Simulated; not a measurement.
ScAl. A set of calculations on one system.

Space group Cmcm. The cell comes from a database of computed structures, not from a measurement.

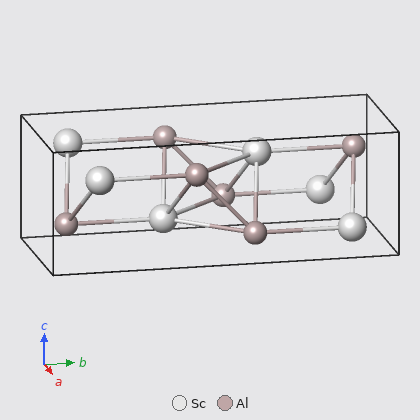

The conventional cell.

Input

```
crystal:
  lattice:
    - [0.0, 0.0, 3.771292]
    - [-4.326798, 0.0, 0.0]
    - [2.163399, -5.250219, 0.0]
  atoms:
    - { symbol: Sc, position: [0.25, 0.864681, 0.729362] }
    - { symbol: Sc, position: [0.75, 0.135319, 0.270638] }
    - { symbol: Al, position: [0.25, 0.584505, 0.16901] }
    - { symbol: Al, position: [0.75, 0.415495, 0.83099] }
basis:
  ecutwfc: 500
  fft_grid_basis: typed
kpoints:
  mp_grid: { grid: [10, 8, 8] }
hamiltonian:
  xc: r2scan
  pseudopotentials: { kind: paw }
scf:
  occupations: { method: gaussian, width: 0.05 }
output:
  forces: true
  stress: true
  eigenvalues: true
  bader: true
  write_density: true
  volumetric_format: npy
  elf: true
```

Run with:

```sh
dft run input.yaml --threads 1 --pin off --max-ram 2560MiB --backend cpu --events-out ev --progress --plain --runs-dir out
```

The picture shows the conventional cell (a = 4.33 Å, b = 10.50 Å, c = 3.77 Å, α = 90.00°, β = 90.00°, γ = 90.00°).

Theory: DFT r2SCAN, scalar-relativistic, plane waves, PAW.

Core electrons are frozen (PAW), so the maps are meaningful between the atoms, not at the nuclei.

Part 1: Bonding charge

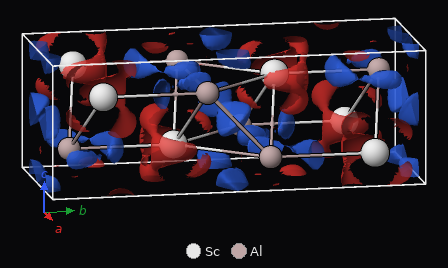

Bonding charge density, ρ(crystal) − Σ ρ(neutral atoms): blue surfaces at +0.03 and red ones at −0.03 e/Å³, in the conventional cell seen slightly off an axis (the regions close to the nuclei are left out). Cores are masked to 1.0 Å (Sc) and 0.8 Å (Al).

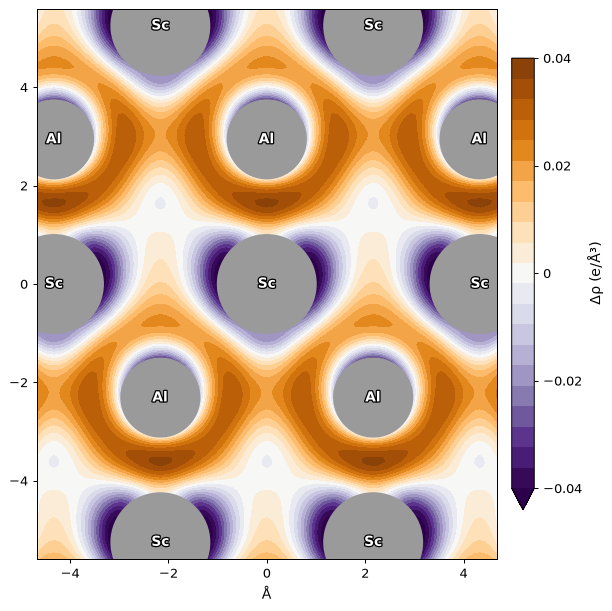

Second picture: a map on the (001) plane of the conventional cell, with grey discs over the atomic cores.

Question: What does the deformation density say about the bonding?

Answer: Al–Al (2.59 Å): Δρ is +0.03 e/Å³ at the midpoint (this contact isn't in the plane drawn).
Al–Sc (2.92 Å): Δρ is +0.015 e/Å³ at the midpoint.
Sc–Sc (3.41 Å): Δρ is −0.011 e/Å³ at the midpoint (this contact isn't in the plane drawn).
Over the whole cell, outside the masked cores, the largest gain, 0.04 e/Å³, lies 1.5 Å from an aluminium nucleus, and the largest loss lies at the edge of the masked core of Sc.
The rearranged charge, half the integral of |Δρ|, is about 0.19 e an atom.
Bader charges: Sc +1.42 and Al −1.42 e. Among metals such charges hang on how the charge between the atoms is shared out.

Part 2: States by energy

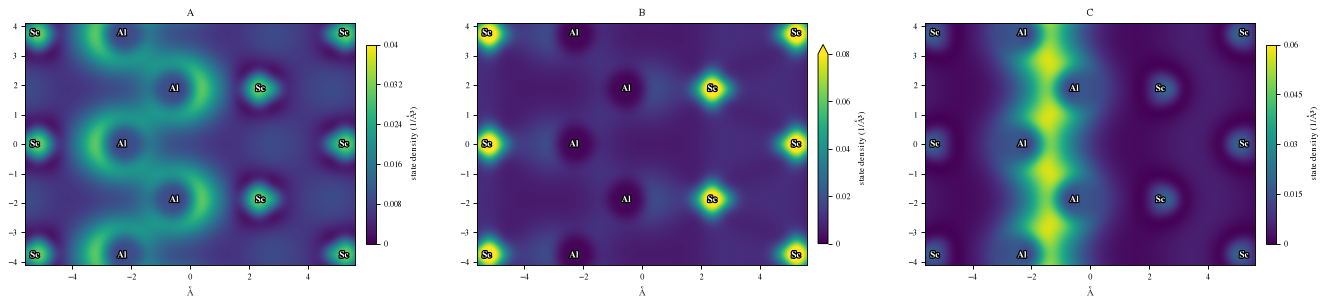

ScAl: densities of the states in three energy windows, on the (100) plane of the conventional cell.

Question: The windows, about the Fermi level, are −8.3 to −5.6 eV, −5.6 to −2.8 eV and −1.2 to 0.0 eV. Which panel shows which?

Answer: Panel A: −5.6 to −2.8 eV, the middle third of the occupied valence band, mainly Al 3p (40 %), Al 3s (30 %) and Sc 3d (15 %).
Panel B: −1.2 to 0.0 eV, the filled states just under the Fermi level, mainly Sc 3d (50 %) and Al 3p (45 %).
Panel C: −8.3 to −5.6 eV, the lower third of the occupied valence band, mainly Al 3s (50 %), Al 3p (25 %) and Sc 4s (15 %).
The characters are Löwdin shares on a minimal set of atomic orbitals. At the bottom of an sp band the diffuse p orbitals of such a set take a share of s-like charge between the atoms, so the p share there is overstated.

Part 3: Another level of theory

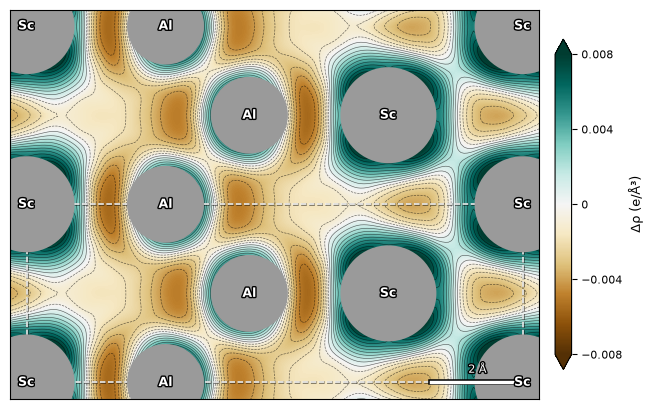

ScAl: difference of two self-consistent densities at the same geometry, ρ(PBEsol) − ρ(r2SCAN), on the (100) plane of the conventional cell. Grey discs cover the cores, where the PAW densities can't be compared. Cores are masked to 1.0 Å (Sc) and 0.8 Å (Al).

Both runs: unnamed code, scalar-relativistic, plane waves and PAW, cutoffs of 420 and 500 eV, same k-points and PAW files (made with PBE).

Question: What differs between the two levels of theory?

Answer: Against r2SCAN, and outside the masked cores, the largest gain lies at the edge of the masked core of Sc, and the largest loss, 0.006 e/Å³, lies 1.3 Å from an aluminium nucleus.
Bader charges are Sc +1.42 and Al −1.42 e with r2SCAN and Sc +1.25 and Al −1.25 e with PBEsol. Among metals such charges hang on how the charge between the atoms is shared out.
At this volume the pressure is −1 GPa with r2SCAN and −2 GPa with PBEsol.

Run times: 2.1 min (base cell), 41 s (state densities) and 76 s (PBEsol), on 1 thread of Arm Neoverse N1, on a shared host.
